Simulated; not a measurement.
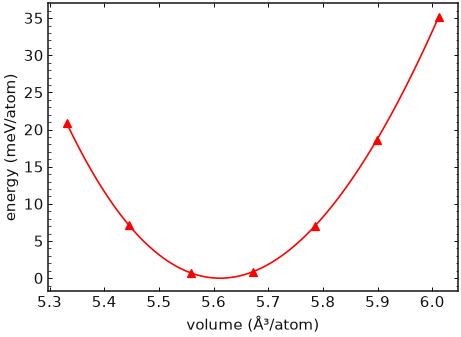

The picture above shows the energy against volume.

Method: plane-wave DFT, no spin polarisation; energies at scaled volumes of the given cell, shape and fractions fixed, counted from the fit's minimum, third-order Birch-Murnaghan fit. Level: revPBE with D3(BJ).

Q: For which of these solids was it computed?
A. ScF₃, Pm-3m (No. 221)
B. C, Fd-3m (No. 227)
C. MoS₂, P-3m1 (No. 164)

A: B, C: energy from 0.74 meV/atom to 35.14 meV/atom, V0 5.612 Å³/atom, B0 440 GPa. The others give: MoS₂, energy from 0.68 meV/atom to 57.58 meV/atom, V0 18.43 Å³/atom, B0 140 GPa; ScF₃, energy from −0.02 meV/atom to 52.70 meV/atom, V0 16.82 Å³/atom, B0 87.9 GPa.

For C, limits of the calculation: the functional was run on potentials made for another functional.

For MoS₂, limits of the calculation: the functional was run on potentials made for another functional; the atomic fractions, and in a volume scan the shape, are frozen while scaling, which makes layered, chain and framework solids too stiff.

For ScF₃, limits of the calculation: the functional was run on potentials made for another functional.

Time and hardware: 3 timed runs behind this (revPBE+D3(BJ) equation of state; inputs of 2 to 4 atoms) needed 5.4 to 9.6 s of wall time each, on 2 threads of various Arm Neoverse and Intel Xeon processors. The hosts were shared with other jobs. The program was a development build.
